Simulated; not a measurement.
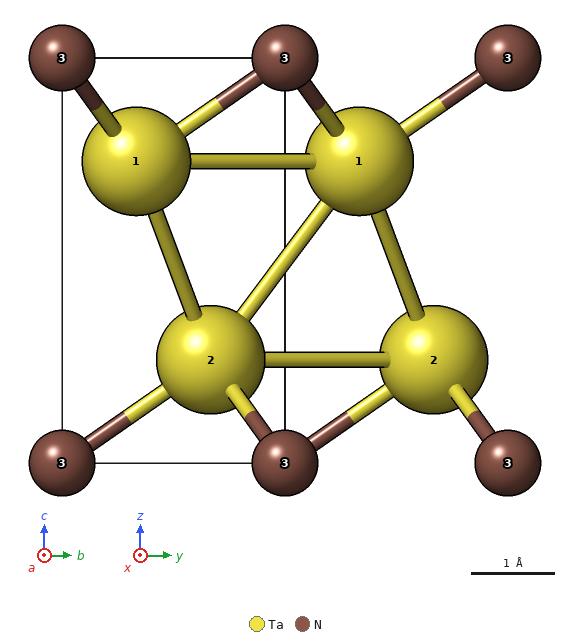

Crystalline Ta2N (P-3m1): the cell is strained along y alone, with the atoms kept at their fractional coordinates. x, y and z are the Cartesian axes of the input. The picture shows the reference cell. The picture is a ball-and-stick view of the cell of the calculation, repeated 2 × 2 × 1 with one cell outlined, seen along the a axis.

These are results of DFT PBE, scalar-relativistic, plane waves, PAW, not measurements. Settings: plane-wave cutoff 420 eV; k-point mesh 18 × 18 × 10; occupations gaussian; smearing width 0.15 eV; no spin polarisation. Energies (free energies at the smearing named) are counted from the relaxed crystal.

Input
```yaml
crystal:
  lattice:
    - [3.1011400584, 0.0, 0.0]
    - [-1.5505700292, 2.6856660713, 0.0]
    - [0.0, 0.0, 4.8818900414]
  atoms:
    - { symbol: Ta, position: [0.6666666667, 0.3333333333, 0.7449050326] }
    - { symbol: Ta, position: [0.3333333333, 0.6666666667, 0.2550949674] }
    - { symbol: "N", position: [0.0, 0.0, 0.0] }
basis:
  ecutwfc: 420
kpoints:
  mp_grid: { grid: [18, 18, 10] }
hamiltonian:
  xc: pbe
scf:
  occupations: { method: gaussian, width: 0.15 }
output:
  forces: true
  stress: true
  eigenvalues: true
```

Run as
```bash
dft run input.yaml --threads 1 --pin off --max-ram 2560MiB --backend cpu --events-out ev --progress --plain --runs-dir out
```

Question: Give the energy at each point (the strain: −0.020, −0.015, −0.010, 0.000, 0.005, 0.010, 0.015, 0.020).

Answer:
| strain | ΔE (meV/atom) |
| --- | --- |
| −0.020 | 8.1 |
| −0.015 | 4.5 |
| −0.010 | 2.0 |
| 0.000 | 0.0 |
| 0.005 | 0.5 |
| 0.010 | 1.9 |
| 0.015 | 4.2 |
| 0.020 | 7.4 |

Of the computed points the lowest is at the strain 0.00, 0.0 meV/atom. The curvature at zero strain, (1/V) d²E/dε², is about 460 GPa; it is C₂₂ with clamped ions. The distortion takes the space group from P-3m1 to C2/m. At the strain −0.02 the cell of the drawing goes b 3.101 → 3.055 Å, γ 120.0° → 120.5°.

As a plot:

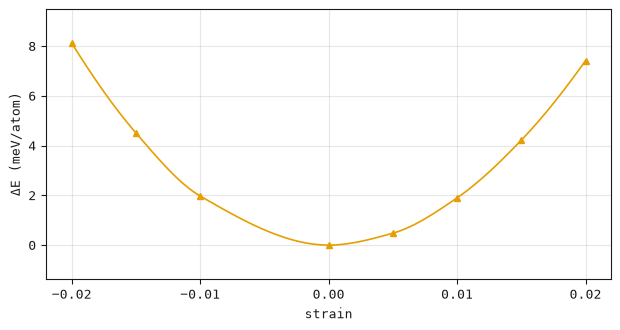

Run times: 8 of the runs behind this (PBE single point; inputs of 3 atoms) took 15 to 48 s of wall time each (median 37 s), on one thread of Intel Xeon Platinum 8259CL (Skylake/Cascade Lake). The hosts were shared with other jobs. The program was a development build.
